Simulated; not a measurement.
LuH₂. A set of calculations on one system.

Space group Fm-3m.

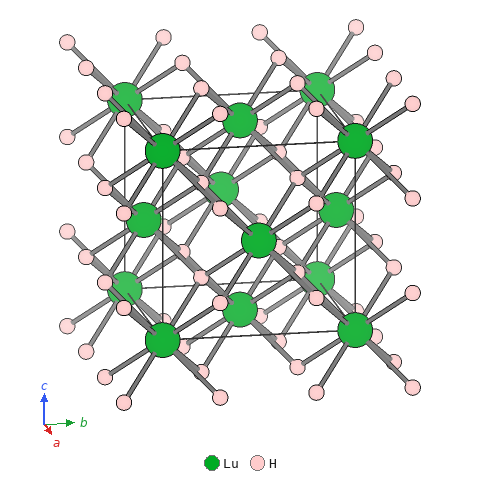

The conventional cell.

The calculation's input:

```
crystal:
  lattice:
    - [0.0, 2.5165, 2.5165]
    - [2.5165, 0.0, 2.5165]
    - [2.5165, 2.5165, 0.0]
  atoms:
    - { symbol: Lu, position: [0.0, 0.0, 0.0] }
    - { symbol: H, position: [0.25, 0.25, 0.25] }
    - { symbol: H, position: [0.75, 0.75, 0.75] }
basis:
  ecutwfc: 500
  fft_grid_basis: typed
kpoints:
  mp_grid: { grid: [12, 12, 12] }
hamiltonian:
  xc: pbe
  pseudopotentials: { kind: paw }
scf:
  occupations: { method: gaussian, width: 0.05 }
output:
  forces: true
  stress: true
  eigenvalues: true
  bader: true
  write_density: true
  volumetric_format: npy
  elf: true
```

Launched as:

```sh
dft run input.yaml --threads 1 --pin off --max-ram 2560MiB --backend cpu --events-out ev --progress --plain --runs-dir out
```

The picture shows the conventional cell (a = 5.03 Å, b = 5.03 Å, c = 5.03 Å, α = 90.00°, β = 90.00°, γ = 90.00°).

Computed with DFT PBE, scalar-relativistic, plane waves, PAW.

Core electrons are frozen (PAW), so the maps are meaningful between the atoms, not at the nuclei.

### 1. Bonding charge

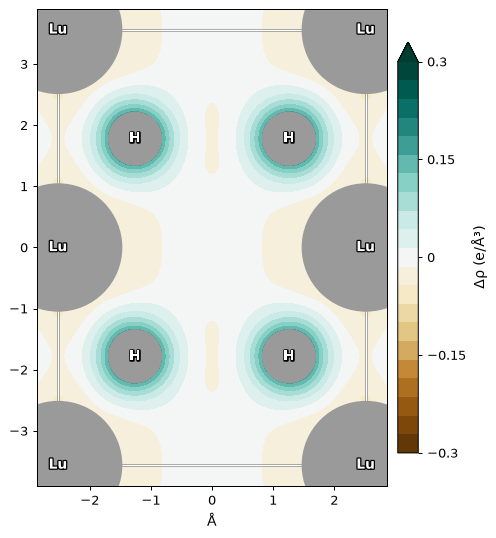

Deformation density (self-consistent density less superposed neutral spherical atoms): a map on the (101) plane of the conventional cell, with grey discs over the atomic cores. Cores are masked to 1.0 Å (Lu) and 0.4 Å (H).

Read the map: where is density gained and where lost?

Answer. H–Lu (2.18 Å): Δρ is −0.02 e/Å³ at the midpoint (close to a masked core, so read it with care).
- Lu–Lu (3.56 Å): Δρ is −0.017 e/Å³ at the midpoint.
- Over the whole cell, outside the masked cores, the largest gain lies at the edge of the masked core of H, and the largest loss lies at the edge of the masked core of Lu.
- The rearranged charge, half the integral of |Δρ|, is about 0.16 e an atom.
- Bader charges: Lu +1.59 and H −0.80 e.

### 2. One group of states

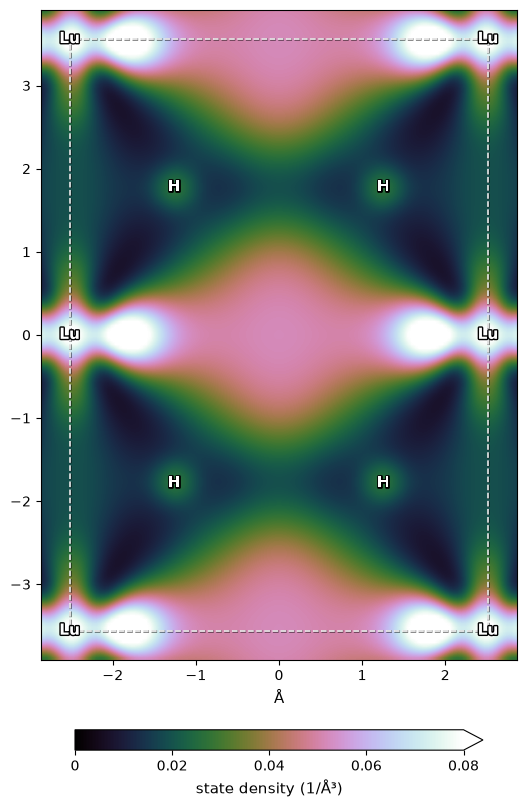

Density of the Kohn–Sham states from −1.2 to 0.0 eV about the Fermi level (the filled states just under the Fermi level), scaled to one electron a cell: a map on the (101) plane of the conventional cell.

Which atoms and orbitals make up these states?

Answer. Projected on a minimal set of atomic orbitals (Löwdin), they are Lu 5d (95 %). In space (atomic cells sized by Bader volumes) the density divides as Lu about 55 % and H about 45 %. The two measures disagree here: the projection uses a minimal set of atomic orbitals, while the spatial cells share out diffuse density by volume. It nearly vanishes midway along the shortest H–Lu contact.

### 3. Moving an atom

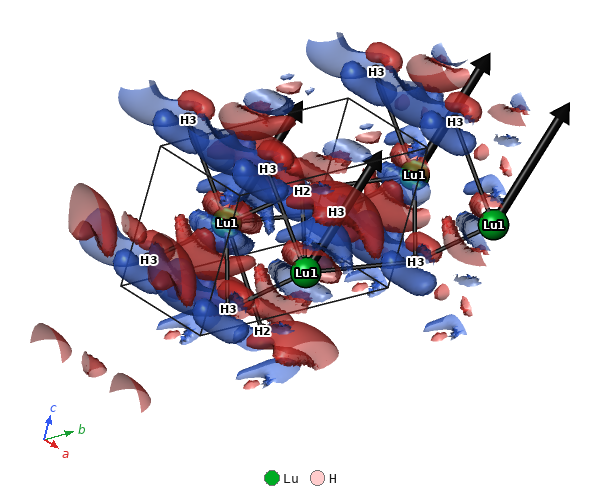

Lu1 was moved by 0.05 Å along [−1 1 1] in the axes of the cell drawn (arrow, not to scale). Change of the density less the rigid motion of the neutral atom's own density: blue surfaces at +0.0015 and red ones at −0.0015 e/Å³, in the cell of the calculation (origin moved) seen slightly off an axis.

Describe the electronic response.

Answer. About 0.01 e is rearranged in the cell. Outside the cores the largest gain, 0.002 e/Å³, lies 1.5 Å from a lutetium nucleus and 1.5 Å from a hydrogen one, and the largest loss lies at the edge of the masked core of Lu.

How much does the computed force on the atom change?

Answer. The force on it changes by 0.32 eV/Å along the move, against it: a stiffness of about 6.5 eV/Å² for this sublattice shift.

### 4. Another level of theory

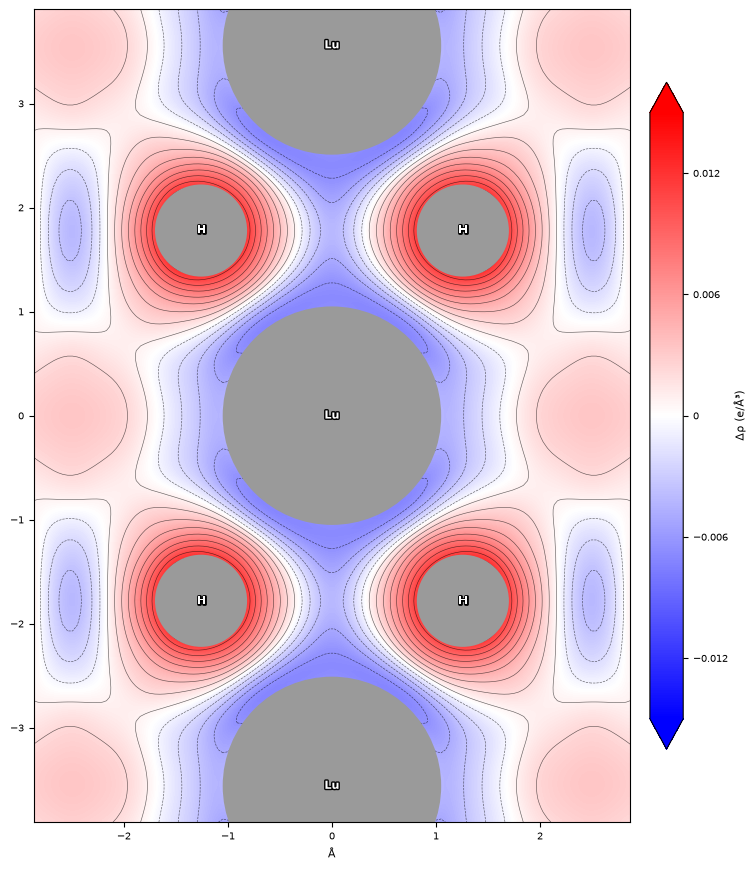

LuH₂: difference of two self-consistent densities at the same geometry, ρ(r2SCAN) − ρ(PBE), on the (110) plane of the conventional cell. Grey discs cover the cores, where the PAW densities can't be compared. Cores are masked to 1.0 Å (Lu) and 0.4 Å (H).

Both runs: unnamed code, scalar-relativistic, plane waves and PAW, same cutoff, k-points and PAW files (made with PBE).

How does the change of level move the electrons?

Answer. Against PBE, and outside the masked cores, the largest gain lies at the edge of the masked core of H, and the largest loss lies in the shortest H–Lu contact, between the masked cores.
Bader charges are Lu +1.59 and H −0.80 e with PBE and Lu +1.69 and H −0.85 e with r2SCAN.
At this volume the pressure is −1 GPa with PBE and −2 GPa with r2SCAN.

### 5. Putting it together

Charge passes from Lu (Pauling electronegativity 1.27) to H (2.20), the direction that the scale predicts.

Run times: 29 s (base cell), 5.9 s (state densities), 44 s (moved atom) and 36 s (r2SCAN), on 1 thread of Arm Neoverse N1, on a shared host.
